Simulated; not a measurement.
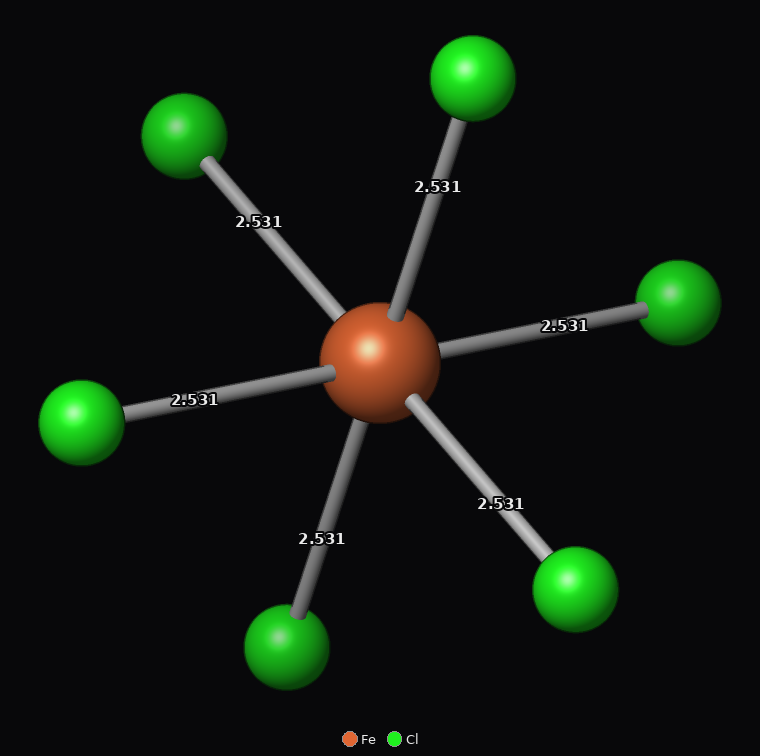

The surroundings of site Fe1 (at 0.000, 0.000, 0.000) in FeCl2 in space group R-3m, with bond lengths in Å.

The cell is taken from a calculation's input that goes back to an entry of the Crystallography Open Database (an earlier step may have relaxed or displaced it).

```yaml
crystal:
  lattice:
    - [3.57900, 0.00000, 0.00000]
    - [-1.78950, 3.09951, 0.00000]
    - [0.00000, 0.00000, 17.53599]
  atoms:
    - { symbol: Fe, position: [0.00000, 0.00000, 0.00000] }
    - { symbol: Cl, position: [0.33333, 0.66667, 0.91667] }
    - { symbol: Cl, position: [0.00000, 0.00000, 0.75000] }
    - { symbol: Fe, position: [0.66667, 0.33333, 0.33333] }
    - { symbol: Cl, position: [0.00000, 0.00000, 0.25000] }
    - { symbol: Cl, position: [0.66667, 0.33333, 0.08333] }
    - { symbol: Fe, position: [0.33333, 0.66667, 0.66667] }
    - { symbol: Cl, position: [0.66667, 0.33333, 0.58333] }
    - { symbol: Cl, position: [0.33333, 0.66667, 0.41667] }
```

Bond valence s = exp((R0 − d)/b), R0 fitted to published crystal structures with b = 0.37 Å; R0 in Å: Fe2+–Cl 2.073.

**Calculate the bond-valence sum of Fe1 from the bonds drawn.**

6 × 0.290 = 1.74 v.u., against a formal valence of 2: underbonded (bonds long for this ion) by 0.26.

**And over the whole structure?**

| site | x, y, z | formal valence | bond-valence sum | difference |
| --- | --- | --- | --- | --- |
| Fe1 | 0.000, 0.000, 0.000 | +2 | 1.76 | -0.24 |
| Cl1 | 0.333, 0.667, 0.917 | −1 | 0.88 | -0.12 |

These sums include all anions within 5 Å. The global instability index (root mean square of the differences over all atoms) is 0.17 v.u.: moderate strain, common in real structures. The cell was not relaxed for this table, and a volume that is off by a few per cent shifts all sums together.

Cost: the run behind this (3 atoms in its input) needed 3.2 min of wall time on one thread (processor not recorded). The program was a development build.
